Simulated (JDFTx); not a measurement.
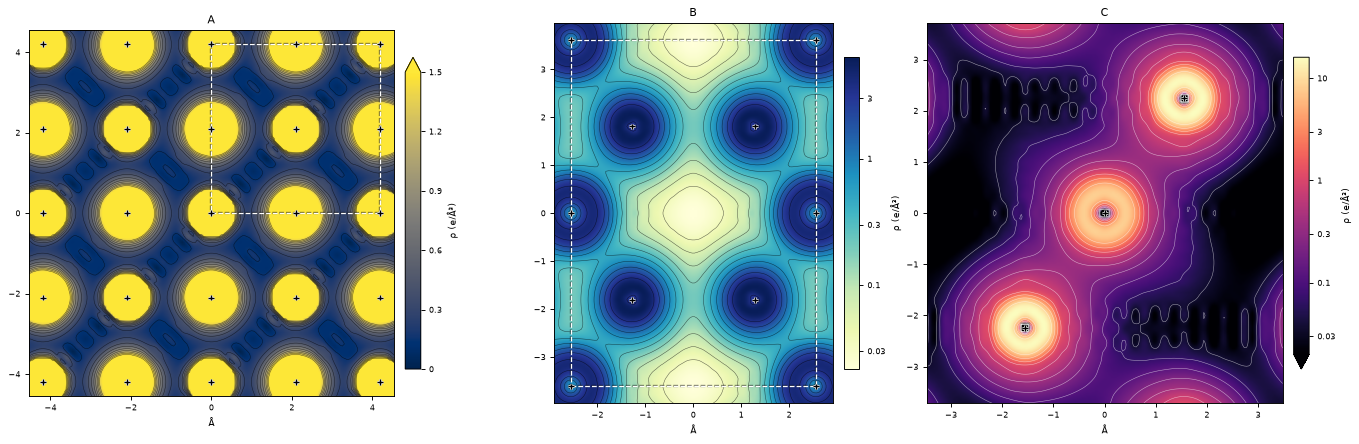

The valence charge density (pseudo) of 3 systems, each on a plane through atoms (crosses mark nuclei in the plane).

These are results of JDFTx, Kohn-Sham DFT of a periodic cell, PBEsol, PseudoDojo-SR-PBEsol-0.4.1-standard, not measurements.

System 1: HfO2, the (101) plane of the conventional cell. Space group Fm-3m; computed pressure about −13 GPa in this cell.

System 2: SnSe2, the (110) plane of the conventional cell. Space group P-3m1.

```
CELL_PARAMETERS angstrom
3.88574 0.00000 0.00000
-1.94287 3.36515 0.00000
0.00000 0.00000 6.25634
ATOMIC_POSITIONS crystal
Sn 0.00000 0.00000 0.00000
Se 0.66667 0.33333 0.75100
Se 0.33333 0.66667 0.24900
```

System 3: MgO, the (010) plane of the conventional cell. Space group Fm-3m; a cell that goes back to a database of computed crystals (as listed there, or changed since), not necessarily the ambient phase; computed pressure about 2 GPa in this cell.

```cif
data_structure
_symmetry_space_group_name_H-M 'P 1'
_symmetry_Int_Tables_number 1
_cell_length_a 4.1940
_cell_length_b 4.1940
_cell_length_c 4.1940
_cell_angle_alpha 90.000
_cell_angle_beta 90.000
_cell_angle_gamma 90.000
_cell_volume 73.77
loop_
_atom_site_label
_atom_site_type_symbol
_atom_site_fract_x
_atom_site_fract_y
_atom_site_fract_z
_atom_site_occupancy
Mg1 Mg 0.00000 0.00000 0.00000 1
Mg2 Mg 0.50000 0.50000 0.00000 1
Mg3 Mg 0.50000 0.00000 0.50000 1
Mg4 Mg 0.00000 0.50000 0.50000 1
O1 O 0.50000 0.00000 0.00000 1
O2 O 0.00000 0.50000 0.00000 1
O3 O 0.00000 0.00000 0.50000 1
O4 O 0.50000 0.50000 0.50000 1
```

**Which map belongs to which system?**

Panel A is system 3, MgO: the plane holds Mg and O. Mg–O (2.10 Å): the density is about 0.34 e/Å³ at the midpoint. Panel B is system 1, HfO2: the plane holds Hf and O. Hf–O (2.21 Å): ρ at the midpoint is about 0.49 e/Å³. Panel C is system 2, SnSe2: the plane holds Sn and Se. Sn–Se (2.73 Å): ρ at the midpoint is about 0.38 e/Å³.

Wall-clock times: PBEsol single point (3 atoms), 90 s; PBEsol equation of state (2 runs, 2 to 3 atoms), 25 s to 5.5 min each. They ran on one thread of various AMD EPYC and Intel Xeon processors. Launch command of the longest: `jdftx -c 1 -i SnSe2.in -o SnSe2.out`. Each time covers all that its run computed. The hosts were shared, so the times are rough.
